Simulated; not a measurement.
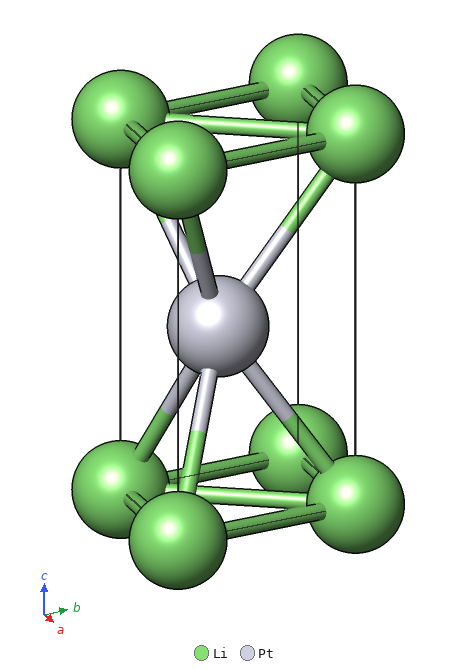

Ball-and-stick representation of a periodic structure, projected slightly off an axis. One conventional unit cell is framed, with atoms on its boundary repeated.

Cell parameters: a = 2.728 Å, b = 2.728 Å, c = 4.226 Å, α = 90.00°, β = 90.00°, γ = 120.00°.

Q: Find the formula by counting the atoms in the cell.

A: LiPt. The cell holds 1 Li, 1 Pt, counting shared atoms by their share.

Q: Which space group does it belong to?

A: P-6m2 (No. 187), with Li on 1a and Pt on 1f.

Q: Describe the bonded network.

A: The bonds build a three-dimensional framework.

It goes back to a structure as deposited in the Crystallography Open Database. Earlier steps of the study, as a rule a relaxation of our own, may have changed the cell and positions, so they can lie some per cent off the listed ones. It was run through an electronic-structure code as a DFT input.

Timing: the r2SCAN single point with spin-orbit coupling behind this (2 atoms in its input) took 5 min of wall time on 4 threads of Arm Neoverse V2, with a peak memory of 0.91 GiB. The host was shared with other jobs. The program was a development build.
